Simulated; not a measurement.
Consider Al2Pt.

Space group Fm-3m; the calculation finds a residual pressure of about 2 GPa at this fixed cell. Spin-orbit coupling, left out here, splits and shifts the levels of such heavy elements, by tenths of an eV up to several eV.

```
Al Pt
1.0
     5.91000    0.00000    0.00000
     0.00000    5.91000    0.00000
     0.00000    0.00000    5.91000
Al Pt
8 4
Direct
  0.25000 0.25000 0.25000
  0.75000 0.75000 0.25000
  0.75000 0.25000 0.75000
  0.25000 0.75000 0.75000
  0.75000 0.25000 0.25000
  0.25000 0.75000 0.25000
  0.25000 0.25000 0.75000
  0.75000 0.75000 0.75000
  0.00000 0.00000 0.00000
  0.50000 0.50000 0.00000
  0.50000 0.00000 0.50000
  0.00000 0.50000 0.50000
```

Level of theory: DFT PBE, scalar-relativistic, plane waves, PAW.

Question: Which states lie at the band edges, or at the Fermi level if it is a metal?

Answer: The calculation finds no gap at the Fermi level. The states at the Fermi level: Al 3p (70 %) and Pt 5d (20 %) by Löwdin projection on a minimal orbital set; in space Pt about 80 % and Al about 20 %. The two measures disagree here: the projection uses a minimal set of atomic orbitals, while the spatial cells share out diffuse density by volume.

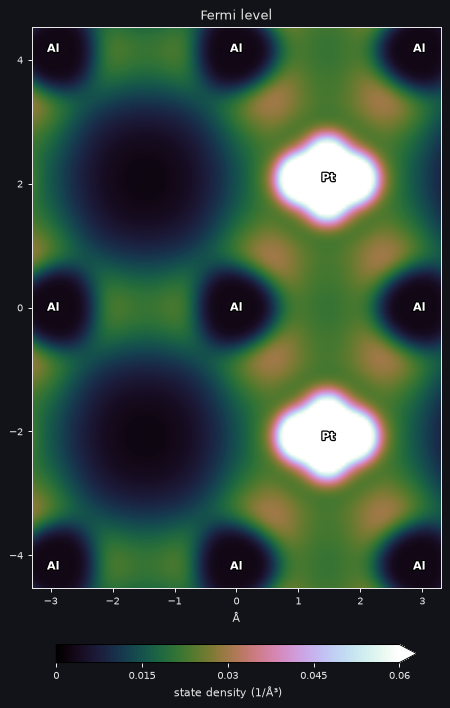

Computed densities of these states (window −0.25 to +0.25 eV about the Fermi level) on the (101) plane of the conventional cell.

In a PAW calculation such maps are meaningful between the atoms, not at the nuclei.

Of two timed runs behind this (inputs of 3 atoms), the shorter took 2.4 s of wall time and the longer 25 s, on one thread of Arm Neoverse V1. Launch command: `dft run input.yaml --threads 1 --pin off --max-ram 2560MiB --backend cpu --events-out ev --progress --plain --runs-dir out`. The hosts were shared, and the program was a development build.
